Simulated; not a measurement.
SrMn2As2

The calculation's input:

```
crystal:
  lattice:
    - [4.0763099881, 0.0, 0.0]
    - [-2.0381549941, 3.5301880034, 0.0]
    - [0.0, 0.0, 7.351467]
  atoms:
    - { symbol: Sr, position: [0.0, 0.0, 0.0] }
    - { symbol: Mn, position: [0.66666667, 0.33333333, 0.387683], spin: 2.48 }
    - { symbol: Mn, position: [0.33333333, 0.66666667, 0.612317], spin: 2.48 }
    - { symbol: As, position: [0.66666667, 0.33333333, 0.717957] }
    - { symbol: As, position: [0.33333333, 0.66666667, 0.282043] }
basis:
  ecutwfc: 420
kpoints:
  mp_grid: { grid: [12, 12, 6] }
hamiltonian:
  xc: pbesol
scf:
  occupations: { method: gaussian, width: 0.1 }
output:
  forces: true
  stress: true
  eigenvalues: true
  populations: true
  write_density: true
  write_potential: true
  elf: true
  volumetric_format: npy
magnetization:
  spin_polarized: true
relax:
  adjacent_minimum: "off"
  f_tol: 0.01
  max_steps: 40
```

Command:

```sh
dft run input.yaml --threads 2 --pin off --max-ram 5120MiB --backend cpu --events-out ev --progress --plain --runs-dir out
```

Below, planes, directions and counts refer to the conventional cell (a = 4.08 Å, b = 4.08 Å, c = 7.35 Å, α = 90.00°, β = 90.00°, γ = 120.00°).

The fields are those of the run's last geometry, not of the input's.

Space group P-3m1; a cell that goes back to a database of computed crystals (as listed there, or changed since), not necessarily the ambient phase; computed pressure about −4 GPa in this cell; the SCF solution may not be the lowest one; the program warned that another magnetic order may lie lower; spin-polarised.

The calculation used an electronic-structure code, DFT PBEsol, scalar-relativistic, plane waves, PAW.

**What will maps of the valence pseudo-density, electron localisation function and spin density show?**

Sr–As (3.16 Å): ρ is about 0.14 e/Å³ halfway; the ELF is about 0.20 at the midpoint: no shared electron pair shows on this line.
The largest spin moments sit on Mn: +2.6 μB (×2) in one cell of 5 atoms, with smaller moments on other sites: As (up to −0.09 μB): parallel moments (a ferromagnetic arrangement) in this solution. The cell of the calculation (5 atoms) carries 5.5 μB of net spin moment.

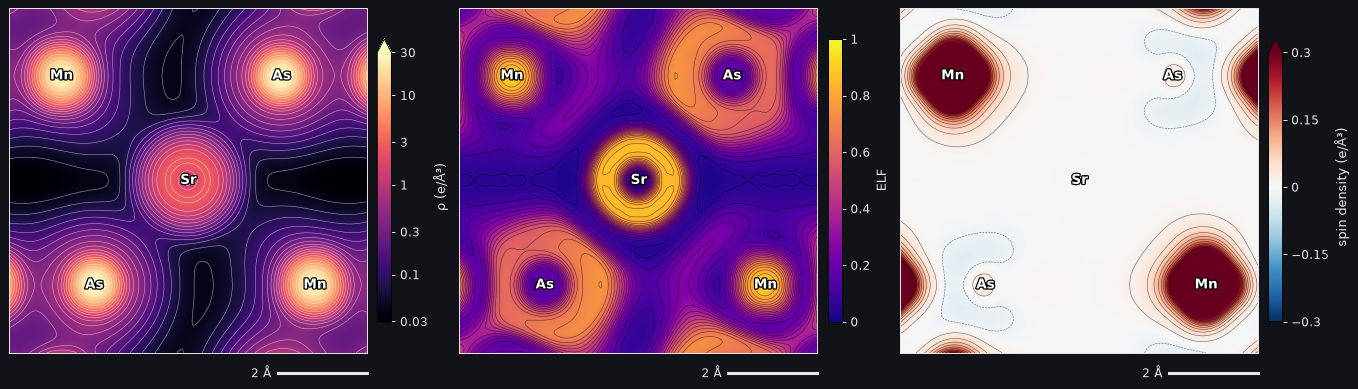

Computed valence pseudo-density, electron localisation function and spin density on the (110) plane of the conventional cell, in this order. 

In a PAW calculation such maps are meaningful between the atoms, not at the nuclei.

Timing: the PBEsol relaxation behind this (5 atoms in its input) took 2.2 min on 2 threads of Arm Neoverse V2, with a peak memory of 0.9 GiB. The host was shared with other jobs. The program was a development build.
